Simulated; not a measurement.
## Run report: ZrSe2, geometry relaxation (part 2 of 2)

ZrSe2 (slab, 3 atoms in the cell); DFT PBE, scalar-relativistic, plane waves, PAW, no spin polarisation; cutoff 420 eV, 12×12×1 k-mesh, Gaussian smearing of 0.02 eV. The structure derives from an entry of the Crystallography Open Database.

Geometry of the input (Å; fractional positions):
```
3.7545  0.0000  0.0000
-1.8773  3.2515  0.0000
0.0000  0.0000  32.3925
Se 0.6667  0.3333  0.4508
Zr 0.0000  0.0000  0.5000
Se 0.3333  0.6667  0.5492
```

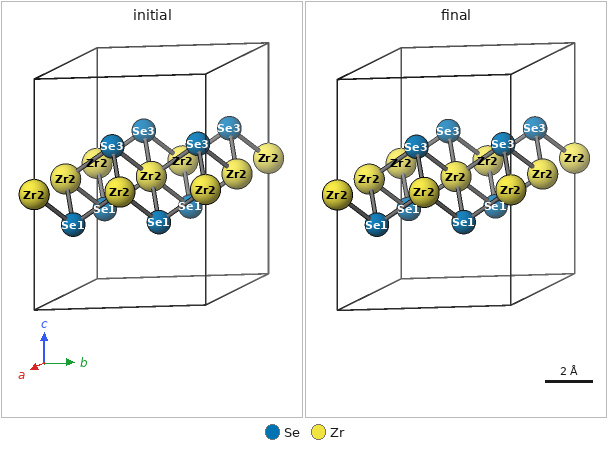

Fig. 1: Before (left) and after (right) the relaxation, at one scale (ball-and-stick view of the 2 × 2 repeat of the cell, with the vacuum cut short, seen slightly off an axis). Over 3 geometry steps the energy falls by 8.9 meV per cell of the calculation. Largest force component: 0.084 eV/Å at the start, 0.00016 eV/Å at the end. The largest moves relative to the cell, 0.012 Å, are those of Se1 and Se3. Zr stays in place. In the plane the drawn cell goes a 7.509 → 7.598 Å (+1.2 %), b 7.509 → 7.598 Å (+1.2 %). Among the contacts that change: Se1–Zr2 2.691 → 2.705 Å. A last SCF at the same geometry on a re-selected plane-wave basis shifts the energy by −0.2 meV per cell of the calculation. (Atoms are counted from 1 in the order of the input.)

```
basis re-selected at this cell: Δ(F+E_penalty+E_count) = -1.897e-4 eV, ΔP = -0.000 N/m vs the last step (what re-selecting the basis moved, of the pressure what is left beyond the Pulay correction that the steps carried, after the strain that the cell walked since its last selection, with what the two solves' SCF thresholds leave and, on support functions, any second-order correction that the steps lacked; it is no measure of the basis error at this ecutwfc). This SCF's stress stands 5.56e-3 N/m from its target on what of the cell is left free (relax.cell.stress_2d_tol is 2.00e-2 N/m) and its largest allowed force component is 1.62e-4 eV/Å (relax.f_tol is 5.00e-3 eV/Å): within both
SCF converged after 8 iterations
Free energy (F): -15126.062411 eV
Harris-Foulkes:  -15126.062411 eV  (|F-HF|=2.79e-9)
Internal energy: -15126.062411 eV  (E = F + TS)
E sigma→0 (E₀):  -15126.062411 eV
Fermi energy:    -5.372219 eV
--- Per-component energies (eV) ---
  E_band       = -1523.568550
  E_kinetic    = 569.049081
  E_local      = -96005.417460  (includes V_loc(G=0)·N_el)
  E_nonlocal   = -1114.115593
  E_hartree    = 47527.583634
  E_xc         = -370.644154
  E_vxc        = -387.876013  (∫ρ·V_xc dr)
  E_paw        = -6775.281606  (= ΣΔE_a)
  E_vpaw       = 359.625491  (= ΣTr[D̂ρ^β])
  E_aug_tail   = -0.001169  (compensation charges beyond the density's cutoff)
  E_ewald      = 41042.764855
  E_smearing   = -0.000000  (= −TS)
  E_closure    = 0.000000  (closes the sum)
  Σ components = -15126.062411   (vs F -15126.062411, Δ=0.00e0)
--- Forces (eV/Å), atoms counted from 1 ---
  atom   1  Se    -0.00000000    -0.00000000     0.00016178
  atom   2  Zr     0.00000000    -0.00000000     0.00000000
  atom   3  Se     0.00000000     0.00000000    -0.00016178
  max |Σ_I F_I| component: 4.63e-18 eV/Å
--- 2D stress c σ (N/m, compression-positive) ---
       -0.005565       0.000000       0.000000
        0.000000      -0.005565      -0.000000
        0.000000      -0.000000      -0.000000
  P = ½ c Tr σ = -0.0056 N/m
--- Band table (eV; the first three rows and the last of 19) ---
  k-point 0: bands = ["-55.0797", "-52.4036", "-52.4036", "-52.4034", "-52.4034", "-52.3973", "-52.3973", "-52.3971", "-52.3971", "-52.3955", "-52.3954", "-33.1122", "-33.0080", "-33.0080", "-18.5241", "-17.6528", "-9.6247", "-8.1036", "-8.1036", "-6.7318", "-5.6240", "-5.6240", "-4.4949", "-4.4949", "-3.9083", "-1.1377", "-1.1377"]
  k-point 1: bands = ["-55.0790", "-52.4036", "-52.4035", "-52.4034", "-52.4034", "-52.3973", "-52.3973", "-52.3971", "-52.3970", "-52.3955", "-52.3954", "-33.1094", "-33.0200", "-33.0106", "-18.4643", "-17.6506", "-9.5392", "-8.3031", "-8.0700", "-6.5472", "-6.1961", "-5.8747", "-4.4219", "-4.2208", "-3.7488", "-1.5819", "-1.1901"]
  k-point 2: bands = ["-55.0773", "-52.4035", "-52.4035", "-52.4033", "-52.4030", "-52.3973", "-52.3973", "-52.3971", "-52.3970", "-52.3955", "-52.3953", "-33.1017", "-33.0527", "-33.0176", "-18.2973", "-17.6434", "-9.3047", "-8.6441", "-7.9915", "-7.1986", "-6.3195", "-6.2768", "-4.5331", "-3.7650", "-3.4319", "-2.0228", "-1.2653"]
  k-point 18: bands = ["-55.0688", "-52.4034", "-52.4033", "-52.4033", "-52.4008", "-52.3971", "-52.3971", "-52.3971", "-52.3969", "-52.3951", "-52.3951", "-33.1291", "-33.1291", "-33.0645", "-17.4938", "-17.4938", "-9.0233", "-9.0233", "-9.0127", "-7.7089", "-7.7089", "-7.5703", "-3.7660", "-3.1915", "-3.1915", "-1.2349", "-1.2349"]
--- Relaxed structure (4 steps of the walk, 4 accepted, 1 SCFs on fresh bases) ---
  F+E_penalty+E_count = -15126.06241135 eV   max|allowed force component| = 1.618e-4 eV/Å   (the final SCF, on the basis selected at the relaxed cell)
  cell:  # Å, volume = 404.8935 Å³
    - [3.79911918923449, 5.842087266781429e-11, 5.007530260893889e-83]
    - [-1.8995595946678385, 3.2901337298527977, -1.0015060521787568e-82]
    - [4.320288195338872e-82, -7.48295865740103e-82, 32.3924873949]
  atoms:
    - { symbol: Se, position: [0.6666666666666666, 0.3333333333333333, 0.45115617379079215] }
    - { symbol: Zr, position: [4.123622993781278e-34, -5.799777223568517e-35, 0.5000000000000001] }
    - { symbol: Se, position: [0.3333333333333333, 0.6666666666666666, 0.5488438262092079] }
```

**Trajectory as extended XYZ (Å, eV, eV/Å), 5 frames, from step=1 to step=5**
```
3
Lattice="3.7545 0.0000 0.0000 -1.8773 3.2515 0.0000 0.0000 0.0000 32.3925" Properties=species:S:1:pos:R:3:forces:R:3 step=1 energy=-15126.05328
Se    1.8773    1.0838   14.6024    0.0000   0.0000  -0.0843
Zr    0.0000    0.0000   16.1962    0.0000   0.0000   0.0000
Se    0.0000    2.1677   17.7901    0.0000   0.0000   0.0843
3
Lattice="3.7955 0.0000 0.0000 -1.8978 3.2870 0.0000 0.0000 0.0000 32.3925" Properties=species:S:1:pos:R:3:forces:R:3 step=2 energy=-15126.06045
Se    1.8978    1.0957   14.5991    0.0000   0.0000   0.1300
Zr    0.0000    0.0000   16.1962    0.0000   0.0000   0.0000
Se    0.0000    2.1913   17.7934    0.0000   0.0000  -0.1300
3
Lattice="3.8098 0.0000 0.0000 -1.9049 3.2994 0.0000 0.0000 0.0000 32.3925" Properties=species:S:1:pos:R:3:forces:R:3 step=3 energy=-15126.06092
Se    1.9049    1.0998   14.6278    0.0000   0.0000  -0.0860
Zr    0.0000    0.0000   16.1962    0.0000   0.0000   0.0000
Se    0.0000    2.1996   17.7647    0.0000   0.0000   0.0860
3
Lattice="3.7991 0.0000 0.0000 -1.8996 3.2901 0.0000 0.0000 0.0000 32.3925" Properties=species:S:1:pos:R:3:forces:R:3 step=4 energy=-15126.06222
Se    1.8996    1.0967   14.6141    0.0000   0.0000   0.0000
Zr    0.0000    0.0000   16.1962    0.0000   0.0000   0.0000
Se    0.0000    2.1934   17.7784    0.0000   0.0000   0.0000
3
Lattice="3.7991 0.0000 0.0000 -1.8996 3.2901 0.0000 0.0000 0.0000 32.3925" Properties=species:S:1:pos:R:3:forces:R:3 step=5 energy=-15126.06241
Se    1.8996    1.0967   14.6141    0.0000   0.0000   0.0002
Zr    0.0000    0.0000   16.1962    0.0000   0.0000   0.0000
Se    0.0000    2.1934   17.7784    0.0000   0.0000  -0.0002
```

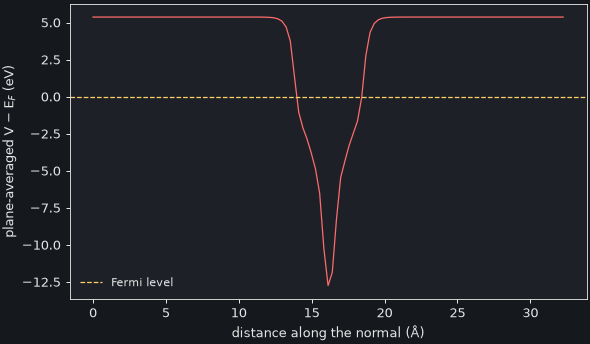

Fig. 2: Plane average of the electrostatic potential energy of an electron across the cell, from the Fermi level. The vacuum level lies 5.37 eV above the Fermi level.

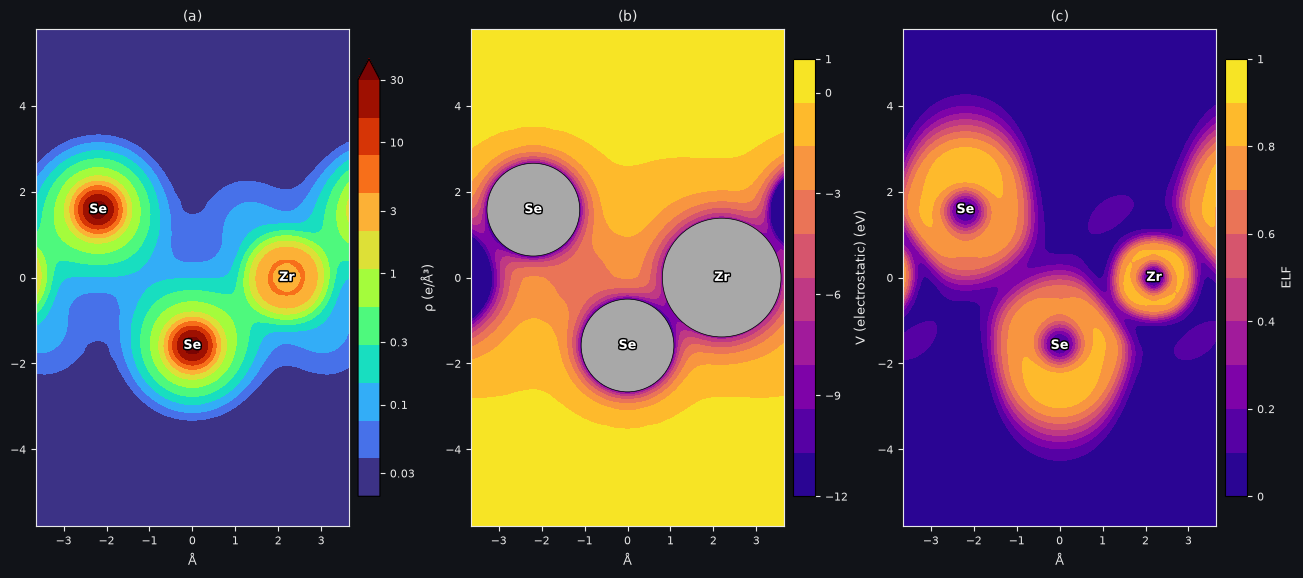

Fig. 3: (a) valence charge density (pseudo); (b) electrostatic potential energy of an electron; (c) electron localisation function on the (110) plane of the calculation cell, a cut from vacuum to vacuum. Grey discs, where drawn, cover atomic cores. The section cuts through Se and Zr sites. Zr–Se (2.70 Å): the density is about 0.39 e/Å³ at the midpoint; the ELF is about 0.45 at the midpoint. The density dies away to nearly zero in the vacuum. The strong features right at Zr lie inside the PAW spheres (semicore, d or f shells) and say nothing about bonding. The plotted fields are those of the smooth pseudo-waves, so they aren't physical inside the PAW spheres.

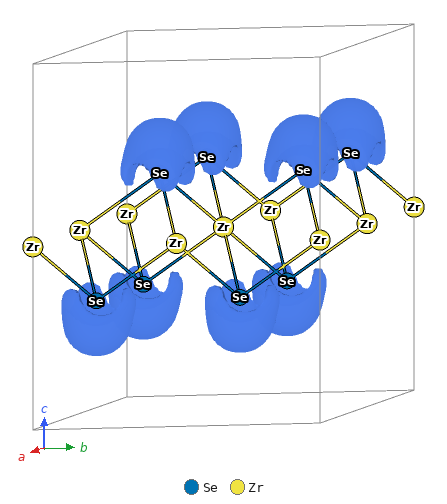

Fig. 4: Isosurface of the electron localisation function at 0.8 (blue), seen slightly off an axis. Core shells and regions of very low density are left out. Sticks mark near contacts. Counts are for one cell; the picture repeats the cell along the surface. Along the contacts the grid gives the following. Zr–Se (2.70 Å): the ELF is about 0.45 at the midpoint.

**Summary**

- outcome: converged
- electrons treated: 44
- free energy: −15126.0624 eV
- vacuum level above the Fermi level, top face: 5.37 eV
- vacuum level above the Fermi level, bottom face: 5.37 eV
- Fermi energy: −5.372 eV
- gap on the k-point mesh: 0.50 eV
- final volume: 404.89 Å³
- vacuum level above the Fermi level (upper face): 5.37 eV
- largest force (length of the vector) at the end: under 0.001 eV/Å
- wall time: 1.8 min
- peak memory: 0.67 GiB

Hardware: one thread of Intel Xeon at 2.7 GHz. The host was shared, and the program was a development build.
